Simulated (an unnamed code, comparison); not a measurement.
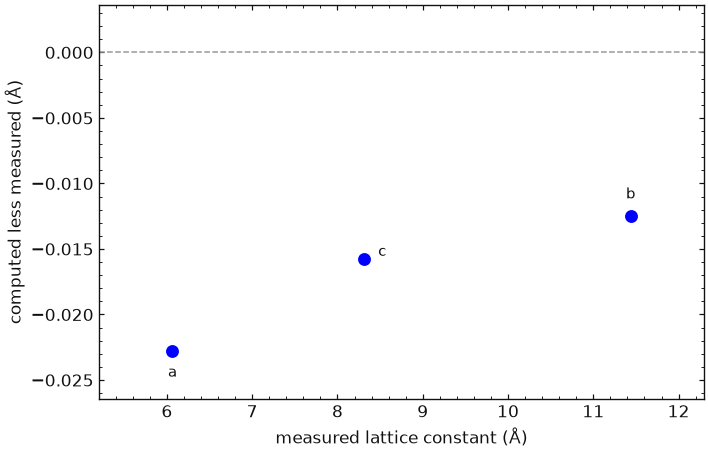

**Figure.** Comparison of calculated and measured values of the lattice constant for Mg₃V₂O₈ (orthorhombic), space group Cmce (No. 64). The deviations are plotted against the measured values.

The measurement: powder XRD, Rietveld; powder.

The mean deviation, computed less measured, is −0.02 Å and the mean absolute deviation 0.02 Å; every computed value is too low. The largest miss is that of a: 6.04 computed against 6.06 Å measured. The values, computed (measured): a 6.04 (6.06); b 11.43 (11.44); c 8.30 (8.32).

Computed with the unnamed code: density functional and related methods for the ideal system with static nuclei, beside a published experiment.

```json
{"setting": "method", "value": "PBEsol"}
{"setting": "wave cutoff", "value": "420 eV"}
{"setting": "k mesh", "value": "4x4x4"}
```

Note: about the measurement of a: mixed-phase powder: 77% this phase, 23% triclinic Mg2V2O7; same cell edge in the same Cmce setting; measured presumably at room temperature, computed with static nuclei; about the measurement of b: mixed-phase powder: 77% this phase, 23% triclinic Mg2V2O7; same cell edge in the same Cmce setting; measured presumably at room temperature, computed with static nuclei; about the measurement of c: mixed-phase powder: 77% this phase, 23% triclinic Mg2V2O7; same cell edge in the same Cmce setting; measured presumably at room temperature, computed with static nuclei.

Notes kept with the whole set of runs made for this paper; some concern runs or levels that aren't shown here:
- Plain PBE (with or without D3, U or spin-orbit coupling) is not among the levels shown.
- r2SCAN is not among the levels shown.

Time and hardware: 4 of the runs behind this (unnamed code; inputs of 26 atoms) took 1.7 s to 1.8 min of wall time each, on 8 threads of AMD EPYC 9R45 (Zen 5) or Intel Xeon at 2.5 GHz (Skylake/Cascade Lake). Among them: PBEsol single point, 12 s; PBEsol cell relaxation, 1.8 min. Launch command: `dft run input.yaml --threads 8 --pin off --max-ram 22528MiB --backend cpu --events-out ev --progress --plain --runs-dir out`. This isn't a like-for-like benchmark. The hosts were shared, and the unnamed code was a development build.
